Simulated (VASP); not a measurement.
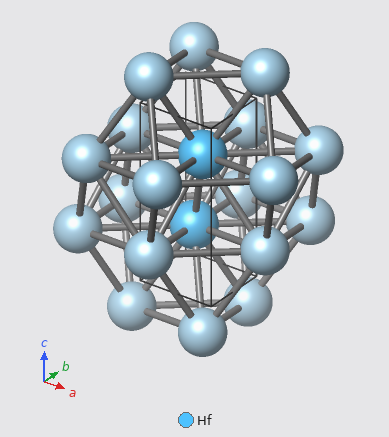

Hf, hexagonal close-packed (Mg type), space group P6₃/mmc (No. 194), a = 3.197 Å, b = 3.197 Å, c = 5.058 Å, α = 90.00°, β = 90.00°, γ = 120.00°. Ball-and-stick drawing of the structure, looking slightly off an axis. One conventional unit cell is framed, with atoms on its boundary repeated. Atoms just outside the outline that bond to atoms inside are added, in fainter colours. This one geometry was run with nine functionals. The cell is a structure as deposited in the Crystallography Open Database.

Alike in all runs: VASP 6.6.1; cutoff 520 eV; k mesh 10 × 10 × 5 on the run's cell of 2 atoms; occupations fermi-dirac, width 0.05 eV; no spin polarisation; no spin-orbit coupling. LDA runs use LDA potentials, the others PBE ones. All runs are metallic. One further level without a band path is left out.

| level | pressure (GPa) |
| --- | --- |
| revPBE | 2.2 |
| BLYP | 3.4 |
| r2SCAN | -0.8 |
| RPBE | 3.0 |
| AM05 | ? |
| TPSS | -2.2 |
| PBE | 0.2 |
| LDA | -7.8 |
| SCAN | -4.4 |

> What does AM05 give?

Pressure -4.2 GPa. That is between SCAN and TPSS in pressure.

> Order the levels by the equilibrium volume that these pressures point to, smallest first.

LDA (-7.8 GPa), SCAN (-4.4 GPa), AM05 (-4.2 GPa), TPSS (-2.2 GPa), r2SCAN (-0.8 GPa), PBE (0.2 GPa), revPBE (2.2 GPa), RPBE (3.0 GPa), BLYP (3.4 GPa). A higher pressure at one volume points to a larger equilibrium volume, as long as the bulk moduli are alike; rows a few tenths of a GPa apart can't be told apart.

Caveat: rows whose functional differs from that of their potentials carry a shift in pressure and volume, which can reorder them; spin-orbit coupling is left out, which matters for Hf, if less for volumes and forces than for levels.

Cost: 9 timed runs behind this (inputs of 2 atoms) took 1.7 to 11 min of wall time each (median 1.9 min), on one MPI rank of AMD EPYC 7571. For example: PBE band structure, 1.7 min; AM05 band structure, 1.8 min; revPBE band structure, 1.9 min; BLYP band structure, 2.5 min; r2SCAN band structure, 9 min; TPSS band structure, 11 min. Launch command: `mpirun -np 1 vasp_std > vasp.out`. Each time covers all that its run computed. The hosts were shared with other jobs.
